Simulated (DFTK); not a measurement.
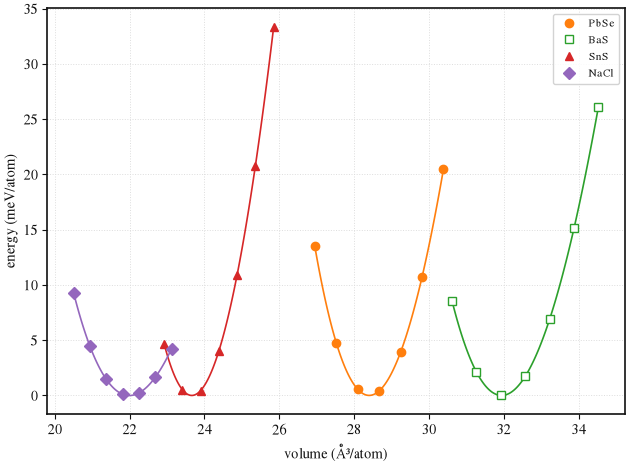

The figure shows the energy against volume, with one curve for each compound, for BaS, NaCl, PbSe and SnS (all in space group Fm-3m (No. 225)).

How it was computed, with DFTK 0.8.2: plane-wave DFT, no spin polarisation; energies at scaled volumes of the given cell, shape and fractions fixed, counted from the fit's minimum, third-order Birch-Murnaghan fit. Level: PBEsol.

occupations Fermi–Dirac; smearing width 0.05 eV; potentials dojo.nc.sr.pbesol.v0_4_1.standard.

Settings that differ: PbSe: wave cutoff 1170 eV, k mesh 8×8×8; BaS: wave cutoff 871 eV, k mesh 7×7×7; SnS: wave cutoff 980 eV, k mesh 8×8×8; NaCl: wave cutoff 1200 eV, k mesh 8×8×8.

Question: Order the curves by fitted equilibrium volume, smallest first.

Answer: NaCl 21.995, SnS 23.664, PbSe 28.405, BaS 31.945 Å³/atom.

Question: Order the curves by fitted bulk modulus, smallest first.

Answer: NaCl 25.8, BaS 46.1, PbSe 53.1, SnS 61.4 GPa.

Caveats: spin-orbit coupling left out, heavy elements (PbSe); this release of the barium file is off (BaS).

The computed values:

PbSe:
| volume (Å³/atom) | energy (meV/atom) |
| --- | --- |
| 26.95 | 13.51 |
| 27.52 | 4.78 |
| 28.10 | 0.56 |
| 28.67 | 0.40 |
| 29.24 | 3.92 |
| 29.82 | 10.73 |
| 30.39 | 20.51 |

BaS:
| volume (Å³/atom) | energy (meV/atom) |
| --- | --- |
| 30.62 | 8.53 |
| 31.27 | 2.11 |
| 31.92 | 0.00 |
| 32.58 | 1.73 |
| 33.23 | 6.90 |
| 33.88 | 15.14 |
| 34.53 | 26.11 |

SnS:
| volume (Å³/atom) | energy (meV/atom) |
| --- | --- |
| 22.93 | 4.67 |
| 23.41 | 0.52 |
| 23.90 | 0.45 |
| 24.39 | 4.04 |
| 24.88 | 10.94 |
| 25.36 | 20.81 |
| 25.85 | 33.37 |

NaCl:
| volume (Å³/atom) | energy (meV/atom) |
| --- | --- |
| 20.50 | 9.30 |
| 20.94 | 4.46 |
| 21.38 | 1.49 |
| 21.81 | 0.12 |
| 22.25 | 0.23 |
| 22.69 | 1.64 |
| 23.12 | 4.22 |

Time and hardware: 4 timed runs behind this (PBEsol equation of state; inputs of 2 atoms) took 8.8 to 31 min of wall time each, on one thread of various AMD EPYC and Intel Xeon processors. Launch command: `julia --threads=1 run.jl`. The hosts were shared with other jobs, which can slow a run.
